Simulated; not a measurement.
# Band-structure calculation of WS2

WS2 (3 atoms in the cell), computed with DFT r2SCAN, scalar-relativistic, plane waves, PAW, no spin polarisation.

The structure derives from a Materials Project entry. Figures and captions count atoms from 1; the log counts them from 0 in places.

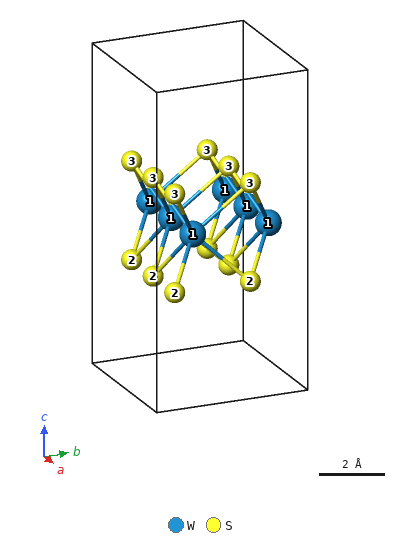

Fig. 1: The input geometry (ball-and-stick view of the 3 × 2 repeat of the cell, with the vacuum cut short, seen slightly off an axis; atoms are numbered from 1 in the order of the input). An atom can appear more than once, as a periodic image.

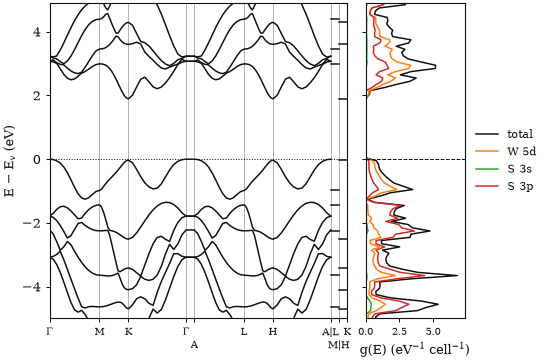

Fig. 2: Band structure along Γ–M–K–Γ–A–L–H–A|L–M|H–K and density of states (projected on Löwdin-orthogonalised atomic shells), with energies from the valence-band top. There is a gap of 1.90 eV on this path.

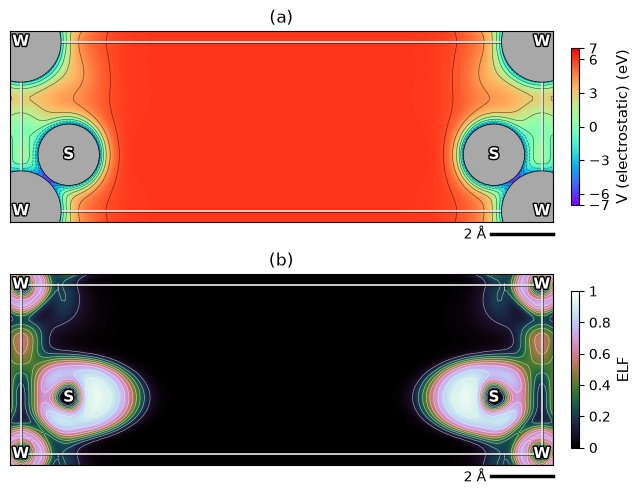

Fig. 3: (a) electrostatic potential (local pseudopotential plus Hartree) felt by an electron; (b) ELF on the (110) plane of the conventional cell. Grey discs, where drawn, cover atomic cores. The section cuts through W and S sites. W–S (2.41 Å): the ELF is about 0.50 at the midpoint. The strong features right at W lie inside the PAW spheres (semicore, d or f shells) and say nothing about bonding. Outside the cores the potential energy rises away from the atoms and is highest about 2.6 Å from the nearest atoms; outside the discs it spans about 12 eV, and its zero is arbitrary. The fields are those of the smooth PAW valence density.

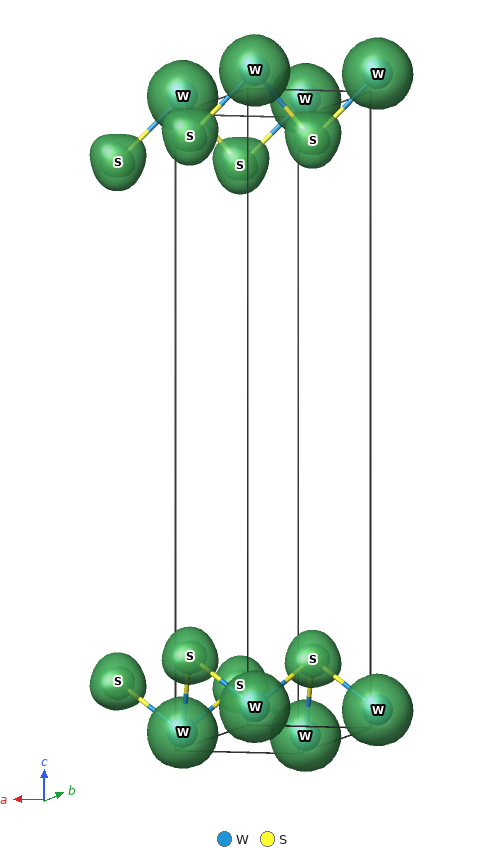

Fig. 4: Isosurface of the valence pseudo-density at 1 e/Å³ (green), seen at an oblique angle. Sticks mark near contacts. The outline is the cell set on symmetry axes. At this value the density breaks into separate islands; it holds about 45 % of the electrons treated as valence (semicore included). It is pinched off along the W–S (2.41 Å) contacts. On the grid the lowest density along these lines, outside the cores, is 0.63 e/Å³ (W–S, 2.41 Å).

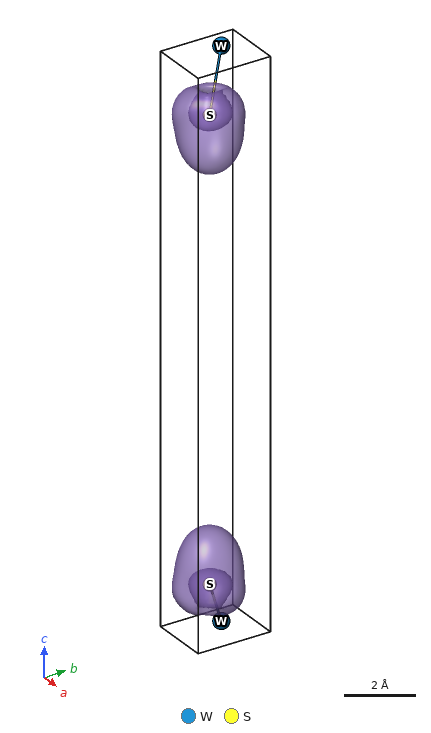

Fig. 5: Isosurface of the ELF at 0.75 (purple), seen slightly off an axis. Core shells and regions of very low density are left out. Sticks mark near contacts. The outline is the cell set on symmetry axes. Values along some short contacts: W–S (2.41 Å): the ELF is about 0.50 at the midpoint.

The input that produced these results follows, with the program's output.

The input
```yaml
crystal:
  lattice:
    - [3.1810954061, 0.0, 0.0]
    - [-1.590547703, 2.7549094335, 0.0]
    - [0.0, 0.0, 16.9507399955]
  atoms:
    - { symbol: W, position: [0.3333333333, 0.6666666667, 0.0] }
    - { symbol: S, position: [0.6666666667, 0.3333333333, 0.9080224901] }
    - { symbol: S, position: [0.6666666667, 0.3333333333, 0.0919775099] }
basis:
  ecutwfc: 500
kpoints:
  mp_grid: { grid: [12, 12, 2] }
  band_path:
    path:
      - [[0.0, 0.0, 0.0], [0.5, 0.0, 0.0], [0.33333333, 0.33333333, 0.0], [0.0, 0.0, 0.0], [0.0, 0.0, 0.5], [0.5, 0.0, 0.5], [0.33333333, 0.33333333, 0.5], [0.0, 0.0, 0.5]]
      - [[0.5, 0.0, 0.5], [0.5, 0.0, 0.0]]
      - [[0.33333333, 0.33333333, 0.5], [0.33333333, 0.33333333, 0.0]]
    npoints: 14
hamiltonian:
  xc: r2scan
scf:
  occupations: { method: gaussian, width: 0.02 }
  n_extra_bands: 7
output:
  forces: true
  stress: true
  eigenvalues: true
  populations: true
  dos: { projected: true, de: 0.02, nscf_kmesh: { grid: [18, 18, 3] } }
  bader: true
  write_density: true
  write_potential: true
  elf: true
  volumetric_format: npy
```

Launched with:
```bash
dft run input.yaml --threads 1 --pin off --max-ram 2560MiB --backend cpu --events-out ev --progress --plain --runs-dir out
```

Output
```
scf.n_extra_bands = 7 over 13 filled bands (N_el = 26.0): the run solves 20 bands
Engine: dft, aarch64-unknown-linux-gnu
Pseudopotentials: kind: paw
Pseudopotential: W, paw, valence charge 14, recommended cutoff 500 eV (meta_gga), W.paw
Pseudopotential: S, paw, valence charge 6, recommended cutoff 500 eV (meta_gga), S.paw
Functional definition: r2SCAN
  parameter k0 = 0.174
  parameter k1 = 0.065
  parameter a1 = 4.9479
  exchange = r2scan_x(k0 = k0, k1 = k1, a1 = a1)
  correlation = r2scan_c
Crystal: 3 atoms, lattice volume = 148.550 Å³
Basis set: ecut = 500 eV, 3763 PW (Γ), exchange–correlation on 96×96×500 points (64 copies of the dense FFT grid, shifted against one another)
Bands: 20, of which v1, the nominal top of the filled ones, is band 13 counted from 1 (12 counted from 0)
Symmetry: 12 space group operations
Space group: P-6m2 (ITA 187), of the structure as read, at distance tolerance 5.3e-5 Å
k-points: 38 of 288 (time reversal used)
Non-local potential: W, projectors of the file, l = 0: 3, l = 1: 2, l = 2: 2, l = 3: 1
Non-local potential: S, projectors of the file, l = 0: 2, l = 1: 2, l = 2: 2
PAW form: soft (Blöchl's): semilocal exchange-correlation on the pseudo side does not see the compensation charge
PAW frozen core: W, regenerated for the run's functional (the file was generated under x = pbe(κ = 0.804, μ = 0.2195149727645171), c = pbe(β = 0.06672455060314922))
PAW frozen core: S, regenerated for the run's functional (the file was generated under x = pbe(κ = 0.804, μ = 0.2195149727645171), c = pbe(β = 0.06672455060314922))
PAW one-centre angular grid: W, 590 points (default); XC on 160 Gauss nodes
PAW one-centre angular grid: S, 302 points (default); XC on 160 Gauss nodes
Initial density: superposition of atomic densities (neutral atoms: chi_scale 0, normalization atom), corrected by the library's trained network
Initial wavefunctions: pseudopotential atomic-orbital guess
Functional: x = r2scan, c = r2scan; τ floored in thin density (d = 2e-4 eV/Å³)
SCF iter   1: F=—  HF=-12211.542164 eV  |F-HF|=—  |Δ(HF+E_count)|=         —  Δρ=4.98e-3  dr2=3.57e-2  dr2_τ=8.54e-2  ethr=1.77e-3  ⟨swp⟩=9.3  Hψ=5353  notcnv=0  defer=3
preconditioner: auto → none  [insulator: Δε(μ)=1.867 eV  Ē_g=10.934 eV  σ=0.020 eV  W_gap=1.00  n_scr=10 (ndim 8)  ℏωp=12.9 eV  f_vac=0.610  D(μ)=0.00/eV (n_scr^D=0)  ε∞_Penn≈2.4]
SCF iter   2: F=—  HF=-12211.624143 eV  |F-HF|=—  |Δ(HF+E_count)|=   8.20e-2  Δρ=4.84e-3  dr2=9.81e-2  dr2_τ=6.00e-3  ethr=1.37e-4  ⟨swp⟩=4.0  Hψ=1970  notcnv=0  defer=96
SCF iter   3: F=—  HF=-12211.610242 eV  |F-HF|=—  |Δ(HF+E_count)|=   1.39e-2  Δρ=2.06e-3  dr2=3.31e-3  dr2_τ=3.14e-4  ethr=1.37e-4  ⟨swp⟩=3.0  Hψ=1225  notcnv=0  defer=96
SCF iter   4: F=—  HF=-12211.613642 eV  |F-HF|=—  |Δ(HF+E_count)|=   3.40e-3  Δρ=5.45e-4  dr2=5.07e-4  dr2_τ=6.47e-5  ethr=1.27e-5  ⟨swp⟩=3.2  Hψ=1481  notcnv=0  defer=96
SCF iter   5: F=—  HF=-12211.613740 eV  |F-HF|=—  |Δ(HF+E_count)|=   9.83e-5  Δρ=1.27e-4  dr2=3.68e-5  dr2_τ=1.60e-6  ethr=1.95e-6  ⟨swp⟩=2.7  Hψ=1387  notcnv=0  defer=96
SCF iter   6: F=—  HF=-12211.613752 eV  |F-HF|=—  |Δ(HF+E_count)|=   1.17e-5  Δρ=2.48e-5  dr2=3.93e-7  dr2_τ=3.94e-8  ethr=1.42e-7  ⟨swp⟩=2.4  Hψ=1145  notcnv=0  defer=96
SCF iter   7: F=-12211.613754 eV  HF=-12211.613754 eV  |F-HF|=2.74e-8  |Δ(HF+E_count)|=   2.18e-6  Δρ=4.42e-6  dr2=2.11e-8  dr2_τ=2.14e-9  ethr=3.85e-10  ⟨swp⟩=21.1  Hψ=7629  notcnv=0
SCF 1 converged in 7 iterations: F = -12211.613754 eV  dr2 = 2.11e-8
  greatest PAW one-centre occupation: 0.999 electrons in one spin orbital (limit 2), on the W atom at site 0 (counted from 0), in its partial waves of l = 0
NSCF: frozen V_eff on 129 k-points
NSCF: frozen V_eff on 74 k-points
WARN: The output density's exchange-correlation potential varies sharply where the density is thin. Do not read a vacuum level from v_tot or v_xc, or from such a field of the output density. On a cell that repeats whose density bears no net charge and no dipole along the vacuum's axis use v_es (v_loc + v_h of the components); under efield.dipole_correction with no amplitude use v_es + v_field, which holds any external_charges[].barrier, or the levels of the report's work_function block, which leave it out; under a non-zero efield.amplitude the vacuum is tilted and has no level; on a cell that repeats and bears such a dipole with no correction it is tilted too, and efield.dipole_correction with no amplitude gives each side of its ramp a level where efield: is served; in a cell that repeats whose density bears a net charge (total_charge, or a fill off its count) it is curved and has none; of a slab under crystal.periodic whose density bears no net charge use v_es, which has a level on each side, short of where the two are joined; of another it falls or rises all the way out and has none; of a slab beside external_charges read slab_vacuum_level instead, which it has where they leave it neutral. The grid or the basis barely resolves most such structure, and the values can differ between equally converged runs; as a rule a tighter scf.convergence.dr2_threshold does not remove it. Where the density itself ripples (under the LDA too) a higher basis.ecutwfc lessens it. The files hold the spikes' plane waves up to the density's cutoff. Files: v_tot_of_output_density and the like, and their columns of v_z.tsv (output.write_potential); v_xc_of_output_density and the like, and their columns of v_comp_z.tsv (output.write_potential_components). Measured: with its Gaussian average of σ = 0.25 Å subtracted twice, the exchange-correlation potential is over 0.1 eV at 1124 of the grid points where the equally averaged density (valence and model cores) is under 1e-3 e/Å³, and 0.911 eV at the most among them, at an averaged density of 8.2e-9 e/Å³. The input density's (outcome.potential() and, of a run that writes arrays, v_tot and v_xc) is over 0.1 eV, so measured, at 712 points of its own thin density, 0.374 eV at the most. See output.write_potential in the manual, Limitations
SCF converged after 7 iterations
Free energy (F): -12211.613754 eV
Harris-Foulkes:  -12211.613754 eV  (|F-HF|=2.74e-8)
Internal energy: -12211.613754 eV  (E = F + TS)
E sigma→0 (E₀):  -12211.613754 eV
Fermi energy:    1.074464 eV
--- Per-component energies (eV) ---
  E_band       = -487.499891
  E_kinetic    = 666.307588
  E_local      = -12421.779844  (includes V_loc(G=0)·N_el)
  E_nonlocal   = 57.703451
  E_hartree    = 5890.622636
  E_xc         = -433.093002
  E_vxc        = -449.906719  (∫ρ·V_xc dr)
  E_paw        = -9812.183187  (= ΣΔE_a)
  E_vpaw       = -143.572915  (= ΣTr[D̂ρ^β])
  E_aug_tail   = -0.000047  (compensation charges beyond the density's cutoff)
  E_vtau       = 22.502445  (kinetic-family band-sum trace: ∫τ·v_τ [+ j·A + Jᵃ·Aᵃ] dr)
  E_ewald      = 3841.616134
  E_core_change = -0.807482  (= ΣΔE_core)
  E_smearing   = -0.000000  (= −TS)
  E_closure    = 0.000000  (closes the sum)
  Σ components = -12211.613754   (vs F -12211.613754, Δ=0.00e0)
--- Forces (eV/Å), atoms counted from 1 ---
  atom   1  W      0.00000000    -0.00000000     0.00000000
  atom   2  S      0.00000000    -0.00000000    -0.00092900
  atom   3  S     -0.00000000    -0.00000000     0.00092900
  max |Σ_I F_I| component: 4.16e-17 eV/Å
--- Stress (GPa, compression-positive) ---
        0.000344       0.000000       0.000000
        0.000000       0.000344       0.000000
        0.000000       0.000000       0.002986
  P = ⅓ Tr σ = 0.0012 GPa (0.012 kbar)
--- Band table (eV; the first three rows and the last of 38) ---
  k-point 0: bands = ["-75.7690", "-39.4036", "-39.2481", "-39.2481", "-15.3836", "-13.6338", "-6.4998", "-2.9483", "-2.9483", "-2.0931", "-1.6598", "-1.6598", "0.1270", "3.2009", "3.2009", "3.3595", "3.3595", "5.7019", "6.1485", "6.2795"]
  k-point 1: bands = ["-75.7690", "-39.4036", "-39.2481", "-39.2481", "-15.3836", "-13.6338", "-6.4998", "-2.9483", "-2.9483", "-2.0931", "-1.6598", "-1.6598", "0.1270", "3.2009", "3.2009", "3.3595", "3.3595", "5.7709", "5.9441", "6.4265"]
  k-point 2: bands = ["-75.7677", "-39.3990", "-39.2727", "-39.2538", "-15.2642", "-13.5917", "-6.3586", "-3.2483", "-2.8329", "-2.5437", "-1.8442", "-1.4142", "0.0591", "3.0940", "3.1223", "3.2519", "3.4226", "5.9730", "6.4159", "6.5436"]
  k-point 37: bands = ["-75.7477", "-39.5153", "-39.4795", "-39.3269", "-12.8593", "-12.7284", "-5.9009", "-5.4813", "-4.5693", "-3.9698", "-3.2877", "-2.3801", "0.0987", "2.0220", "3.7310", "4.4228", "6.0223", "7.2800", "7.5432", "10.0394"]
--- Löwdin populations: 3 sites ---
  site symbol       q [e]
     0      W     13.4980
     1      S      6.1295
     2      S      6.1295
  spilling = 0.009343 (of n_electrons = 26.000000)
--- Bader charges: 3 sites ---
  site symbol  charge [e]  shift [e]
     0      W      1.4649     0.0046
     1      S     -0.7325     0.0023
     2      S     -0.7325     0.0023
  estimated error of the sums over rays = 7.7e-4 e
```

File bader_charges.tsv
```
# site	symbol	x_ang	y_ang	z_ang	partial_charge_e	electrons	volume_ang3	relative_density_drop	shared_charge_e	partial_wave_shift_e
# quadrature_error_electrons = 7.7e-4
0	W	0.0000	1.8366	0.0000	1.46490	72.53510	12.72	-	1.46490	0.00460
1	S	1.5905	0.9183	15.3917	-0.73245	16.73245	23.32	-	-0.73245	0.00230
2	S	1.5905	0.9183	1.5591	-0.73245	16.73245	23.34	-	-0.73245	0.00230
```

Summary

```tsv
quantity	value
outcome	converged
space group (tolerance 0.01 Å)	P-6m2 (187)
electrons treated	26
free energy	−12211.6138 eV
Fermi energy	1.074 eV
gap on the k-point mesh	1.90 eV
gap on the band path	1.90 eV
pressure	0.00 GPa
largest force (length of the vector)	0.001 eV/Å
hardware	1 thread of Arm Neoverse V2, 24 GiB of memory available, shared host
wall time	1.7 min
peak memory	0.71 GiB
```

Warnings of the run: the exchange-correlation potential is rough where the density is thin. Spin–orbit coupling is left out, which matters for W.
